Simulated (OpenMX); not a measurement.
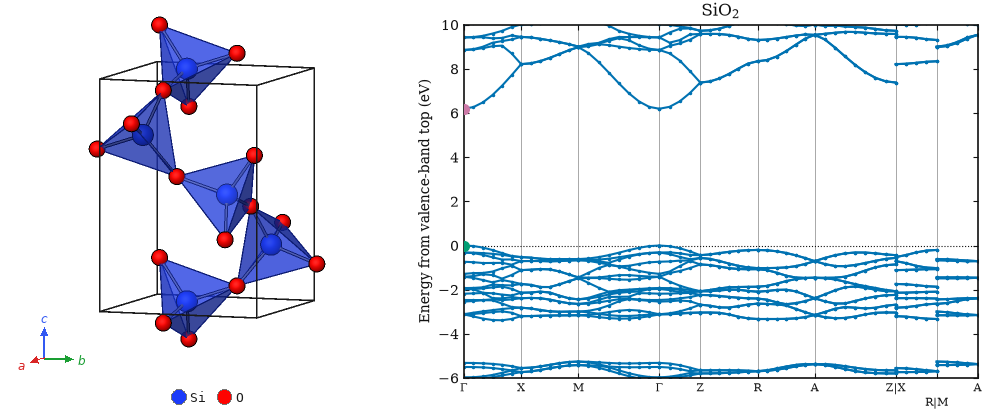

Describe the figure.

Band structure of SiO2, space group P4_12_12, 12 atoms in the cell (a = 4.982 Å, c = 6.963 Å (tetragonal axes)), beside the structure. Method: PBE, OpenMX 2013 PBE set, Si7.0-s2p2d1, O6.0-s2p2d1, grid cutoff 400 Ry, no spin polarisation, no spin-orbit coupling, 7×7×5 k mesh, Fermi-Dirac smearing of 0.05 eV (OpenMX 3.8.5). Energies are counted from the top of the valence band.

The material is gapped. The gap along this path is 6.20 eV and direct: both edges lie at Γ. The top valence level at Γ is a single band, not degenerate (spin aside). The top valence band spans 0.7 eV and the lowest conduction band 3.3 eV. The direct gaps are 8.55 eV at R, 6.20 eV at Γ and 10.25 eV at A.

The cell was measured hot, at 340 K. The basis of atomic orbitals isn't converged, which shifts gaps and empty levels. LDA, GGA and most meta-GGA functionals understate gaps. The cell is at 10 GPa in this functional and basis. The usual form of SiO2 is α-quartz.

Timing: a run of the PBE band structure behind this (12 atoms in its input) took 5.8 min of wall time on one thread of Intel Xeon 6975P-C (Granite Rapids). Command: `openmx SiO2.dat -nt 1 > SiO2.std`. The host was shared with other jobs, which can slow a run.
